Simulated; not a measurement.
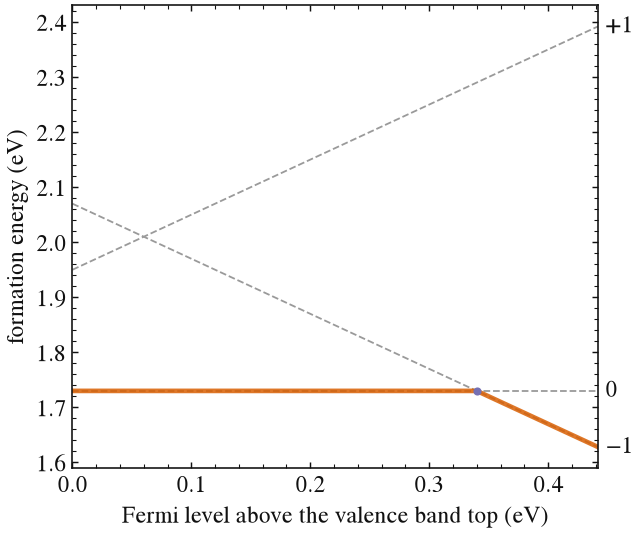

Computed with an electronic-structure code: charge states of a point defect in a periodic supercell, each relaxed, energies over the elements' standard states with the Fermi level at the host's valence band top, point-charge and potential alignment terms added, no band filling term, levels over that top; plane waves with PAW datasets; energies extrapolated to zero smearing. Level: PBE, allowed.

- host atoms in supercell: 32
- wave cutoff: 420 eV
- k mesh: 2×2×2
- occupations: Gaussian
- smearing width: 0.02 eV
- k shift: (0.5, 0.5, 0.5) (mesh steps)
- start displacement: 0 Å
- defect kind: substitution
- removed element: In
- added element: Ni
- defect place: (0, 0, 0) (fraction of the host cell vector)
- host gap: 0.442 eV
- static dielectric xx yy zz: (15.08, 15.08, 15.08)

Cell as given: a = 4.214 Å, b = 4.214 Å, c = 4.214 Å, α = 60.00°, β = 60.00°, γ = 60.00°; 2 atoms.

**Figure.** Formation energy of each charge state against the Fermi level for substitution (removed In, added Ni) in InP. The thick line follows the lowest charge state; the axis spans the host's computed gap.

The stable charge changes at 0.34 eV (0/−1) above the valence band top. Of the charges run, the lowest is 0 at the valence band top, 0 at mid-gap and −1 at the conduction band bottom, 0.44 eV higher. With the Fermi level at mid-gap the formation energy is 1.7 eV against the elements' standard states.

Note: a crossing between the sampled k points may be missed; charged cell in a neutralising background; coarse k mesh; narrow smearing for a metal; potential alignment in doubt; small supercell; symmetry that the supercell leaves at the site kept.

Wall-clock times with 32 atoms in the input: PBE single point, 11 s on 4 threads of Arm Neoverse V2; PBE relaxation (3 runs), 47 to 56 s each on 4 threads (processor not recorded). Launch command: `dft run input.yaml --threads 4 --pin off --max-ram 6144MiB --backend cpu --events-out ev --progress --plain --runs-dir out`. This isn't a like-for-like benchmark. Some machines were shared with other jobs. The program was a development build.
